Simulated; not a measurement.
# Run report: Ge, single-point calculation

The run: single-point calculation of Ge (C2/m, 6 atoms in the cell). Method and program: DFT r2SCAN, scalar-relativistic, plane waves, PAW, no spin polarisation.

The structure derives from an entry of the Crystallography Open Database. It belongs to a series of runs on one base structure; here: the crystal above the cut slid by 0.1667 of the vector 1 a1 + 1 a2 (6.950 Å). Figures and captions count atoms from 1; the log counts them from 0 in places.

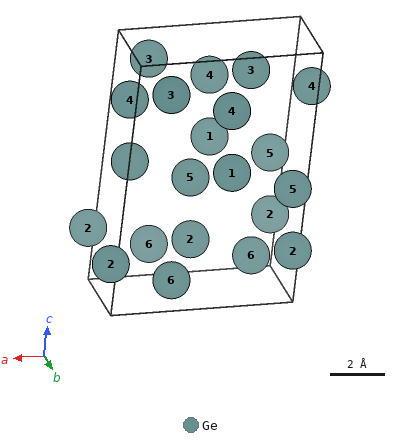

*The structure as given in the input (spheres-only view of the cell 2 times as large as that of the calculation, set on its symmetry axes, seen at an oblique angle; atoms are numbered from 1 in the order of the input). An atom can appear more than once, as a periodic image.*

## The input
```yaml
crystal:
  lattice:
    - [2.8375026867, -2.8375026867, 0.0]
    - [2.8375026867, 0.0, -2.8375026867]
    - [6.6210287691, 5.2019936755, 5.2019936755]
  atoms:
    - { symbol: Ge, position: [0.57637639, 0.57637639, 0.5416333333] }
    - { symbol: Ge, position: [0.96527639, -0.03472361, 0.2083] }
    - { symbol: Ge, position: [0.18747639, 0.18747639, 0.8749666667] }
    - { symbol: Ge, position: [0.53470139, 0.53470139, 0.7916333333] }
    - { symbol: Ge, position: [0.92360139, -0.07639861, 0.4583] }
    - { symbol: Ge, position: [0.31250139, 0.31250139, 0.1249666667] }
basis:
  ecutwfc: 500
kpoints:
  mp_grid: { grid: [10, 10, 4] }
hamiltonian:
  xc: r2scan
scf:
  occupations: { method: gaussian, width: 0.03 }
output:
  forces: true
  stress: true
  eigenvalues: true
  write_density: true
  write_potential: true
  elf: true
  volumetric_format: npy
```

Launch command:
```bash
dft run input.yaml --threads 2 --pin off --max-ram 5120MiB --backend cpu --events-out ev --progress --plain --runs-dir out
```

## Output
```
Engine: dft, aarch64-unknown-linux-gnu
Pseudopotentials: kind: paw
Pseudopotential: Ge, paw, valence charge 14, recommended cutoff 500 eV (meta_gga), Ge.paw
Functional definition: r2SCAN
  parameter k0 = 0.174
  parameter k1 = 0.065
  parameter a1 = 4.9479
  exchange = r2scan_x(k0 = k0, k1 = k1, a1 = a1)
  correlation = r2scan_c
Crystal: 6 atoms, lattice volume = 137.076 Å³
Basis set: ecut = 500 eV, 3509 PW (Γ), exchange–correlation on 120×120×300 points (64 copies of the dense FFT grid, shifted against one another)
Bands: 51, of which v1, the nominal top of the filled ones, is band 42 counted from 1 (41 counted from 0)
Symmetry: 4 space group operations
Space group: C2/m (ITA 12), of the structure as read, at distance tolerance 5.2e-5 Å
k-points: 117 of 400
Non-local potential: Ge, projectors of the file, l = 0: 2, l = 1: 2, l = 2: 3, l = 3: 1
PAW form: soft (Blöchl's): semilocal exchange-correlation on the pseudo side does not see the compensation charge
PAW frozen core: Ge, regenerated for the run's functional (the file was generated under x = pbe(κ = 0.804, μ = 0.2195149727645171), c = pbe(β = 0.06672455060314922))
PAW one-centre angular grid: Ge, 590 points (default); XC on 160 Gauss nodes
Initial density: superposition of atomic densities (neutral atoms: chi_scale 0, normalization atom), corrected by the library's trained network
Initial wavefunctions: pseudopotential atomic-orbital guess
Functional: x = r2scan, c = r2scan; τ floored in thin density (d = 2e-4 eV/Å³)
SCF iter   1: F=—  HF=-25816.718939 eV  |F-HF|=—  |Δ(HF+E_count)|=         —  Δρ=6.74e-3  dr2=2.84e-2  dr2_τ=1.20e-2  ethr=1.77e-3  ⟨swp⟩=6.5  Hψ=21419  notcnv=0  defer=21
preconditioner: auto → LDOS  [insulator: Δε(μ)=0.138 eV  Ē_g=23.453 eV  σ=0.030 eV  W_gap=0.79  n_scr=38 (ndim 8)  ℏωp=29.1 eV  f_vac=0.063  D(μ)=0.35/eV (n_scr^D=2)  ε∞_Penn≈2.5  β→1.0]
SCF iter   2: F=—  HF=-25816.780983 eV  |F-HF|=—  |Δ(HF+E_count)|=   6.20e-2  Δρ=5.29e-3  dr2=3.18e-2  dr2_τ=3.10e-4  ethr=3.38e-5  ⟨swp⟩=3.0  Hψ=13125  notcnv=0  defer=375
SCF iter   3: F=—  HF=-25816.743277 eV  |F-HF|=—  |Δ(HF+E_count)|=   3.77e-2  Δρ=3.64e-4  dr2=4.58e-4  dr2_τ=2.98e-6  ethr=3.38e-5  ⟨swp⟩=2.8  Hψ=11351  notcnv=0  defer=375
SCF iter   4: F=—  HF=-25816.743336 eV  |F-HF|=—  |Δ(HF+E_count)|=   5.92e-5  Δρ=2.21e-4  dr2=5.08e-4  dr2_τ=1.76e-6  ethr=5.45e-7  ⟨swp⟩=3.0  Hψ=11148  notcnv=0  defer=375
SCF iter   5: F=—  HF=-25816.743242 eV  |F-HF|=—  |Δ(HF+E_count)|=   9.39e-5  Δρ=5.08e-5  dr2=1.35e-5  dr2_τ=8.17e-8  ethr=5.45e-7  ⟨swp⟩=2.0  Hψ=6424  notcnv=0  defer=375
SCF iter   6: F=—  HF=-25816.743302 eV  |F-HF|=—  |Δ(HF+E_count)|=   6.00e-5  Δρ=7.35e-6  dr2=6.83e-8  dr2_τ=3.52e-9  ethr=1.19e-10  ⟨swp⟩=12.4  Hψ=44159  notcnv=0
SCF iter   7: F=-25816.743302 eV  HF=-25816.743302 eV  |F-HF|=6.13e-9  |Δ(HF+E_count)|=   1.33e-8  Δρ=2.10e-6  dr2=6.17e-9  dr2_τ=1.21e-10  ethr=8.13e-11  ⟨swp⟩=5.6  Hψ=36506  notcnv=0
SCF 1 converged in 7 iterations: F = -25816.743302 eV  dr2 = 6.17e-9
  greatest PAW one-centre occupation: 0.998 electrons in one spin orbital (limit 2), on the Ge atom at site 3 (counted from 0), in its partial waves of l = 2
SCF converged after 7 iterations
Free energy (F): -25816.743302 eV
Harris-Foulkes:  -25816.743302 eV  (|F-HF|=6.13e-9)
Internal energy: -25816.743131 eV  (E = F + TS)
E sigma→0 (E₀):  -25816.743216 eV
Entropy (-TS):   -0.000171 eV (-0.029 meV/atom)
Fermi energy:    8.433115 eV
--- Per-component energies (eV) ---
  E_band       = -961.028250
  E_kinetic    = 665.010195
  E_local      = -14812.864230  (includes V_loc(G=0)·N_el)
  E_nonlocal   = 2517.879756
  E_hartree    = 6501.267911
  E_xc         = -414.117745
  E_vxc        = -406.808926  (∫ρ·V_xc dr)
  E_paw        = -12202.532955  (= ΣΔE_a)
  E_vpaw       = -1949.706936  (= ΣTr[D̂ρ^β])
  E_aug_tail   = 0.000106  (compensation charges beyond the density's cutoff)
  E_vtau       = 22.930039  (kinetic-family band-sum trace: ∫τ·v_τ [+ j·A + Jᵃ·Aᵃ] dr)
  E_ewald      = -8064.871574
  E_core_change = -6.514595  (= ΣΔE_core)
  E_smearing   = -0.000171  (= −TS)
  E_closure    = 0.000000  (closes the sum)
  Σ components = -25816.743302   (vs F -25816.743302, Δ=0.00e0)
--- Forces (eV/Å), atoms counted from 1 ---
  atom   1  Ge     0.13028821    -0.17482408    -0.17482408
  atom   2  Ge     0.15124978     0.00014085     0.00014085
  atom   3  Ge     1.14852362    -0.10361805    -0.10361805
  atom   4  Ge    -0.15124978    -0.00014085    -0.00014085
  atom   5  Ge    -0.13028821     0.17482408     0.17482408
  atom   6  Ge    -1.14852362     0.10361805     0.10361805
  max |Σ_I F_I| component: 2.22e-16 eV/Å
--- Stress (GPa, compression-positive) ---
       -5.384661      -0.556069      -0.556069
       -0.556069       2.769382       2.273117
       -0.556069       2.273117       2.769382
  P = ⅓ Tr σ = 0.0514 GPa (0.514 kbar)
--- Band table (eV; the first three rows and the last of 117) ---
  k-point 0: bands = ["-17.2181", "-17.2097", "-17.2042", "-17.2004", "-17.1512", "-17.1485", "-17.1472", "-17.1421", "-17.1363", "-17.1320", "-17.0836", "-17.0801", "-17.0672", "-17.0475", "-17.0122", "-17.0099", "-16.9545", "-16.9528", "-16.9525", "-16.9375", "-16.9284", "-16.9232", "-16.9172", "-16.9131", "-16.8866", "-16.8711", "-16.8203", "-16.8174", "-16.7961", "-16.7913", "-4.9313", "-3.7020", "-3.5641", "1.9825", "2.3773", "6.9297", "6.9349", "7.0439", "7.3690", "7.8163", "7.9937", "8.2607", "8.5802", "8.9398", "9.4265", "10.8971", "10.9889", "11.4357", "11.8386", "12.2081", "12.3138"]
  k-point 1: bands = ["-17.2179", "-17.2099", "-17.2044", "-17.2002", "-17.1514", "-17.1478", "-17.1468", "-17.1414", "-17.1373", "-17.1335", "-17.0813", "-17.0796", "-17.0698", "-17.0464", "-17.0124", "-17.0101", "-16.9548", "-16.9524", "-16.9513", "-16.9386", "-16.9318", "-16.9212", "-16.9149", "-16.9143", "-16.8863", "-16.8714", "-16.8204", "-16.8174", "-16.7961", "-16.7913", "-4.8441", "-4.1713", "-3.0865", "1.0916", "3.5814", "6.5574", "6.9471", "7.1393", "7.2609", "7.3566", "7.9677", "8.0236", "8.8045", "9.1791", "9.3428", "11.0736", "11.1161", "11.7456", "11.9130", "12.0192", "12.2992"]
  k-point 2: bands = ["-17.2177", "-17.2101", "-17.2046", "-17.2000", "-17.1516", "-17.1472", "-17.1460", "-17.1401", "-17.1388", "-17.1351", "-17.0792", "-17.0771", "-17.0744", "-17.0455", "-17.0126", "-17.0102", "-16.9549", "-16.9523", "-16.9496", "-16.9396", "-16.9350", "-16.9183", "-16.9165", "-16.9133", "-16.8859", "-16.8717", "-16.8205", "-16.8174", "-16.7961", "-16.7914", "-4.6022", "-4.5689", "-2.8222", "0.6521", "4.8666", "5.4316", "6.9227", "6.9662", "7.3421", "7.4363", "7.8677", "7.9428", "8.8150", "9.1980", "9.4707", "11.1506", "11.4036", "11.6706", "11.7418", "12.2233", "12.4369"]
  k-point 116: bands = ["-17.2299", "-17.2187", "-17.2068", "-17.1990", "-17.1771", "-17.1624", "-17.1336", "-17.1109", "-17.1063", "-17.0934", "-17.0690", "-17.0658", "-17.0625", "-17.0206", "-17.0162", "-17.0112", "-16.9905", "-16.9754", "-16.9629", "-16.9426", "-16.9362", "-16.9265", "-16.9248", "-16.8949", "-16.8919", "-16.8681", "-16.8519", "-16.8060", "-16.7899", "-16.7683", "-2.5866", "-2.2711", "-1.6266", "0.0195", "0.1282", "0.6934", "4.3828", "5.3936", "5.4023", "5.4405", "6.3859", "6.7463", "7.7673", "9.3646", "9.5936", "11.3109", "11.7148", "12.3666", "12.9697", "14.7478", "15.1562"]
```

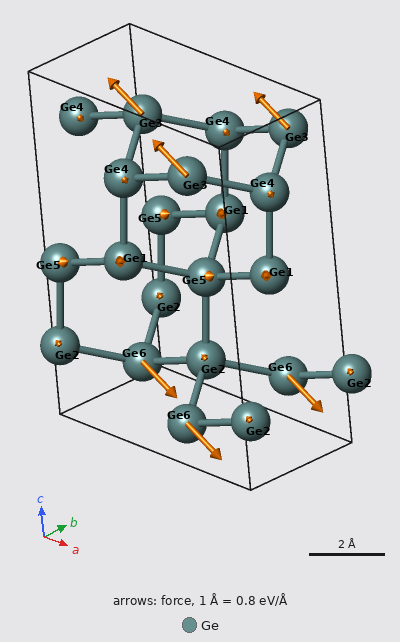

*Forces on the atoms as orange arrows (ball-and-stick view of the cell 2 times as large as that of the calculation, set on its symmetry axes, seen at an oblique angle; atoms are numbered from 1 in the order of the input).*

The largest act on Ge3, Ge6 (1.16 eV/Å). The geometry is not a stationary point of this energy.

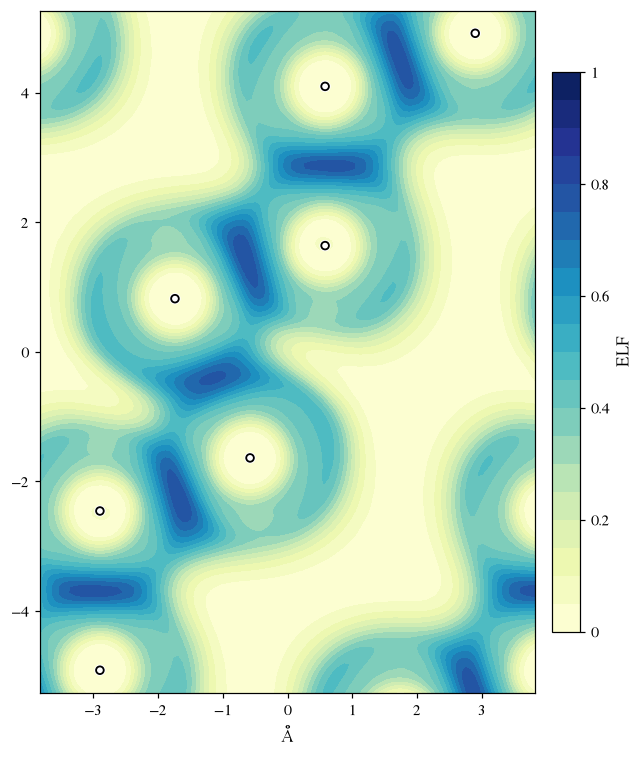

*Electron localisation function on the (010) plane of the conventional cell. Circles mark the nuclei in the plane (Ge).*

Ge–Ge (2.46 Å): the ELF peaks at about 0.80 between the atoms, as expected for localised, shared-pair bonding. Ge–Ge (2.72 Å): the ELF peaks at about 0.75 between the atoms (a shared electron pair). The fields are those of the smooth PAW valence density.

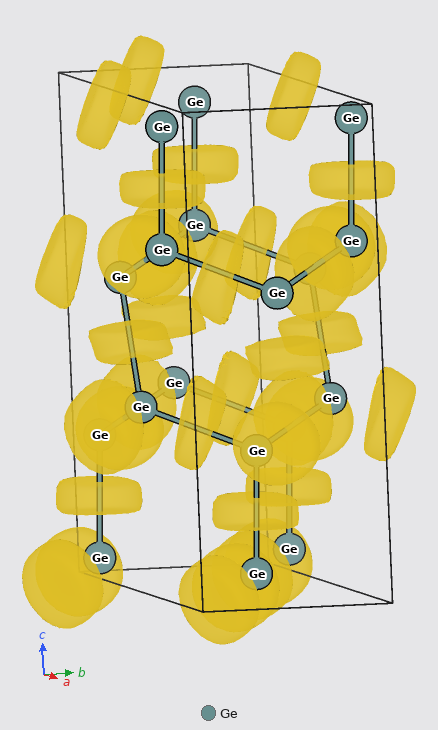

*Isosurface of the electron localisation function at 0.55 (yellow), seen slightly off an axis. Only the valence region is drawn (cores and ρ < 0.01 e/Å³ removed). Sticks mark near contacts. The outline is the cell set on symmetry axes.*

The ELF exceeds this value in 24 regions between bonded Ge–Ge atoms (shared pairs), counted in one cell of 12 atoms.  Values along some short contacts: Ge–Ge (2.72 Å): the ELF peaks at about 0.75 between the atoms (a shared electron pair).

## Results in brief

```csv
quantity,value
outcome,converged
space group (tolerance 0.01 Å),C2/m (12)
electrons treated,84
free energy,−25816.7433 eV
Fermi energy,8.433 eV
gap on the k-point mesh,none (metallic)
pressure,0.05 GPa
largest force (length of the vector),1.158 eV/Å
hardware,"2 threads of Arm Neoverse V1, 24 GiB of memory available, shared host"
wall time,87 s (CPU time 2.9 min)
peak memory,1.1 GiB
```
